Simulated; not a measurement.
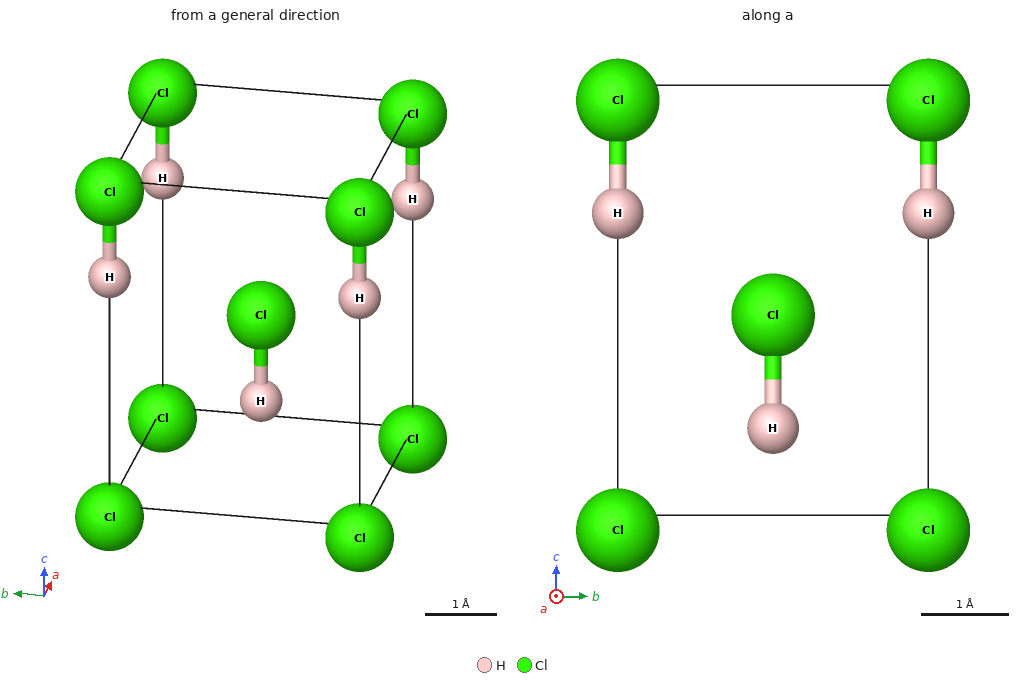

Ball-and-stick representation of a periodic structure, projected from a general direction and along the a axis. The conventional unit cell is drawn as a box.

Bonds shown: Cl–H up to 1.63 Å (cut-off distances).

**Which compound is drawn?**

HCl. The cell holds 2 H, 2 Cl, counting shared atoms by their share.

**What are the crystal system and the lattice centring?**

Body-centred tetragonal.

**How is Cl coordinated?**

One H at about 1.3 Å.

**What is H bonded to?**

One Cl at about 1.3 Å.

Its origin is a structure listed in the Materials Project. Earlier steps of the study may have refined or changed the cell and positions. It was set up as input for a calculation with the program.

Time and hardware: the LDA single point behind this (2 atoms in its input) was stopped at its time limit after 57 s of wall time on one thread (processor not recorded). The program was a development build.
